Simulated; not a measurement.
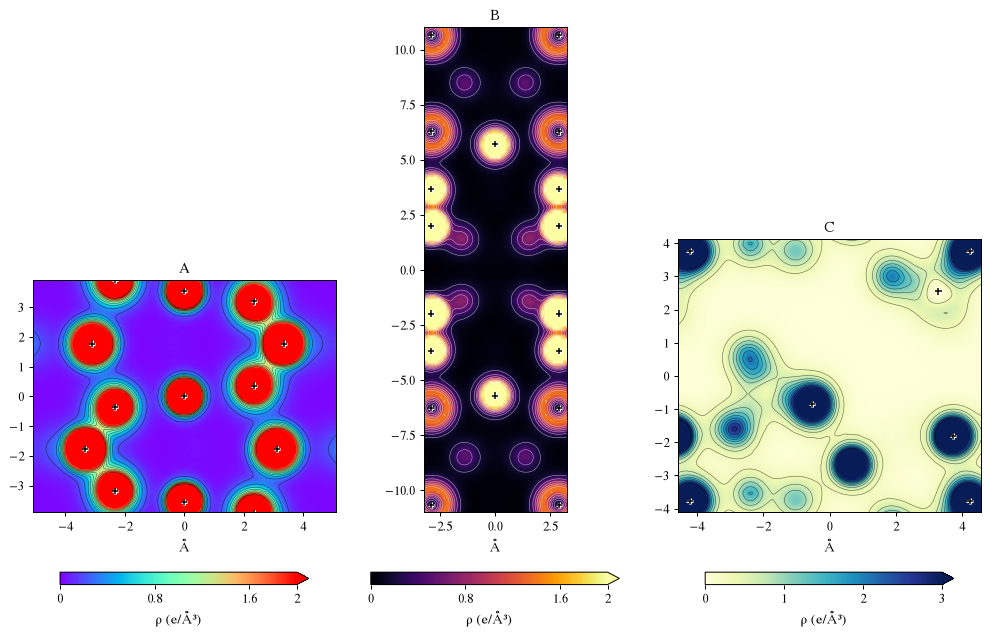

The valence electron density of 3 systems, each on a plane through atoms (crosses mark nuclei in the plane).

All numbers below come from an electronic-structure code, DFT, r2SCAN, plane-wave PAW, default files, scalar-relativistic.

System 1: Ba3V2O8, the (100) plane of the conventional cell. Space group R-3m; not relaxed (largest force 0.4 eV/Å); computed without spin polarisation.

```
CELL_PARAMETERS angstrom
5.79067 0.00000 0.00000
-2.89534 5.01487 0.00000
0.00000 0.00000 21.32100
ATOMIC_POSITIONS crystal
Ba 0.00000 0.00000 0.00000
Ba 0.66667 0.33333 0.33333
Ba 0.33333 0.66667 0.66667
Ba 0.00000 0.00000 0.20526
Ba 0.66667 0.33333 0.53860
Ba 0.33333 0.66667 0.87193
Ba 0.66667 0.33333 0.12807
Ba 0.33333 0.66667 0.46140
Ba 0.00000 0.00000 0.79474
V 0.33333 0.66667 0.07373
V 0.00000 0.00000 0.40707
V 0.66667 0.33333 0.74040
V 0.33333 0.66667 0.25960
V 0.00000 0.00000 0.59293
V 0.66667 0.33333 0.92627
O 0.00000 0.00000 0.32704
O 0.66667 0.33333 0.66037
O 0.33333 0.66667 0.99371
O 0.66667 0.33333 0.00629
O 0.33333 0.66667 0.33963
O 0.00000 0.00000 0.67296
O 0.49521 0.50479 0.23234
O 0.16188 0.83812 0.56567
O 0.82855 0.17145 0.89900
O 0.49521 0.99043 0.23234
O 0.16188 0.32376 0.56567
O 0.82855 0.65709 0.89900
O 0.00957 0.50479 0.23234
O 0.67624 0.83812 0.56567
O 0.34291 0.17145 0.89900
O 0.17145 0.82855 0.10100
O 0.83812 0.16188 0.43433
O 0.50479 0.49521 0.76766
O 0.65709 0.82855 0.10100
O 0.32376 0.16188 0.43433
O 0.99043 0.49521 0.76766
O 0.17145 0.34291 0.10100
O 0.83812 0.67624 0.43433
O 0.50479 0.00957 0.76766
```

System 2: Zn3P2O8, the (101̄) plane of the conventional cell. Space group P2₁/c; a cell that goes back to a database of computed crystals (as listed there, or changed since), not necessarily the ambient phase.

System 3: NaCaVO4, the (100) plane of the conventional cell. Space group Cmcm; a cell that goes back to a database of computed crystals (as listed there, or changed since), not necessarily the ambient phase; not relaxed (largest force 1.1 eV/Å); computed pressure about −6 GPa in this cell; computed without spin polarisation.

Which map belongs to which system?

Panel A is system 3, NaCaVO4: the plane holds Na, Ca, V and O. V–O (1.74 Å): the density is about 1.3 e/Å³ at the midpoint. Panel B is system 1, Ba3V2O8: the plane holds Ba, V and O. V–O (1.71 Å): the density is about 1.4 e/Å³ at the midpoint. Panel C is system 2, Zn3P2O8: the plane holds Zn, P and O. P–O (1.54 Å): ρ is about 1.8 e/Å³ halfway.

Time and hardware: 3 timed runs behind this (inputs of 13 to 26 atoms) took 21 to 99 s of wall time each, on one thread of AMD EPYC 9R45 (Zen 5) or Intel Xeon Platinum 8488C (Sapphire Rapids). Launch command: `dft run input.yaml --threads 1 --pin off --max-ram 2560MiB --backend cpu --events-out ev --progress --plain --runs-dir out`. The hosts were shared, so the times are rough. The program was a development build.
